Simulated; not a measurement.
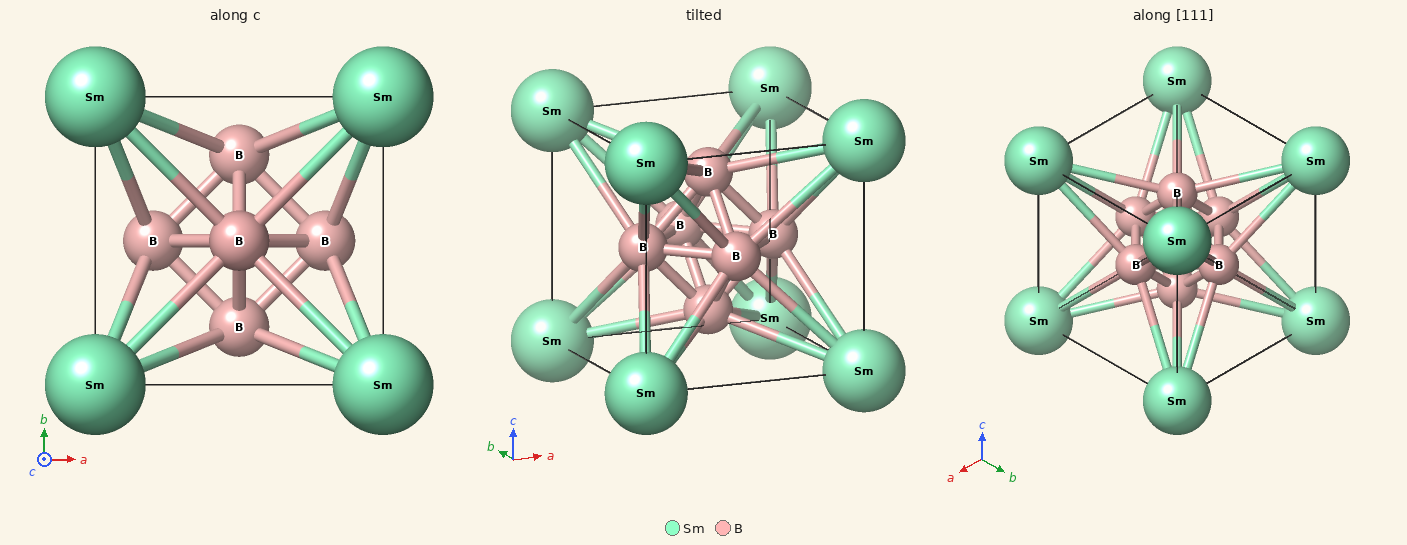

Crystal structure, ball-and-stick style, seen along the c axis, slightly off an axis and along [111]. Lines trace the edges of the conventional unit cell.

The box has a = 4.19 Å, b = 4.19 Å, c = 4.19 Å, α = 90.00°, β = 90.00°, γ = 90.00°.

Sticks mark B–B up to 1.95 Å, B–Sm up to 3.67 Å (cut-off distances).

### Count the atoms and give the formula.

SmB6. The cell holds 1 Sm, 6 B, counting shared atoms by their share.

### Give the space group.

Pm-3m (No. 221), with Sm on 1a and B on 6f.

### What is the name of this structure type?

CaB₆ type.

### How far does the bonding extend?

The bonds build a three-dimensional framework.

About the cell: it is a measured structure from the Crystallography Open Database, scaled to 104.3 % of the listed volume, and it is unrelaxed. It was run through an electronic-structure code as a DFT input.

At this level of theory the cell isn't at rest (stretched, at -5 GPa), so its distances can differ from those at equilibrium, the more so the softer the solid.

The run behind this (7 atoms in its input) needed 70 s of wall time on one thread (processor not recorded). The program was a development build.
